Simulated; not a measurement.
System: Ta$_{2}$O$_{5}$ (slab).

The calculation's input:

```
crystal:
  lattice:
    - [3.8598245639, 0.0, 0.0]
    - [0.0, 6.7837476374, 0.0]
    - [0.0, 0.0, 24.6827218155]
  atoms:
    - { symbol: O, position: [0.0, 0.7601125465, 0.3038562787] }
    - { symbol: O, position: [0.5, 0.0639295283, 0.3287146353] }
    - { symbol: Ta, position: [0.0, 0.0704038345, 0.3291224894] }
    - { symbol: O, position: [0.0, 0.339101293, 0.3508647738] }
    - { symbol: Ta, position: [0.0, 0.6077987516, 0.3726070582] }
    - { symbol: O, position: [0.5, 0.6142730577, 0.3730149123] }
    - { symbol: O, position: [0.0, 0.9180900395, 0.3978732689] }
    - { symbol: O, position: [0.0, 0.5992138396, 0.4529915049] }
    - { symbol: O, position: [0.5, 0.9030308214, 0.4778498615] }
    - { symbol: Ta, position: [0.0, 0.9095051275, 0.4782577156] }
    - { symbol: O, position: [0.0, 0.1782025861, 0.5] }
    - { symbol: Ta, position: [0.0, 0.4469000446, 0.5217422844] }
    - { symbol: O, position: [0.5, 0.4533743508, 0.5221501385] }
    - { symbol: O, position: [0.0, 0.7571913326, 0.5470084951] }
    - { symbol: O, position: [0.0, 0.4383151326, 0.6021267311] }
    - { symbol: O, position: [0.5, 0.7421321144, 0.6269850877] }
    - { symbol: Ta, position: [0.0, 0.7486064205, 0.6273929418] }
    - { symbol: O, position: [0.0, 0.0173038791, 0.6491352262] }
    - { symbol: Ta, position: [0.0, 0.2860013377, 0.6708775106] }
    - { symbol: O, position: [0.5, 0.2924756438, 0.6712853647] }
    - { symbol: O, position: [0.0, 0.5962926256, 0.6961437213] }
basis:
  ecutwfc: 420
kpoints:
  mp_grid: { grid: [7, 4, 1] }
hamiltonian:
  xc: pbesol
scf:
  occupations: { method: gaussian, width: 0.05 }
output:
  forces: true
  eigenvalues: true
  write_density: true
  write_potential: true
  elf: true
  volumetric_format: npy
relax:
  adjacent_minimum: "off"
  f_tol: 0.02
  max_steps: 60
efield:
  axis: 3
  dipole_correction: true
  ramp_width: 0.04
```

Launched as:

```sh
dft run input.yaml --threads 4 --pin off --max-ram 9216MiB --backend cpu --events-out ev --progress --plain --runs-dir out
```

The fields are those of the run's last geometry, not of the input's.

Method: DFT PBEsol, scalar-relativistic, plane waves, PAW.

What will maps of the valence pseudo-density and electron localisation function show?

Ta–O (1.98 Å): ρ at the midpoint is about 0.9 e/Å³; the ELF peaks at about 0.80 in the valence shell of O, 0.6 Å from its nucleus, and drops to about 0.20 between the two atoms: no shared electron pair shows on this line.

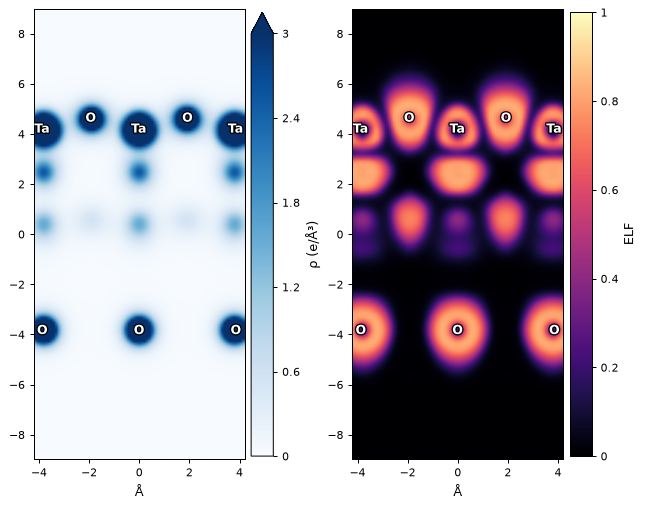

Computed valence pseudo-density and electron localisation function on the (010) plane of the calculation cell, a cut from vacuum to vacuum, in this order. Atoms just off the plane (O, 0.5 Å away and Ta, 0.8 Å away) can leave unmarked features too.

The PBEsol relaxation behind this (21 atoms in its input) took 9 min (wall time) on 4 threads of Intel Xeon at 2.5 GHz (Skylake/Cascade Lake), with a peak memory of 1.9 GiB. The host was shared, and the program was a development build.
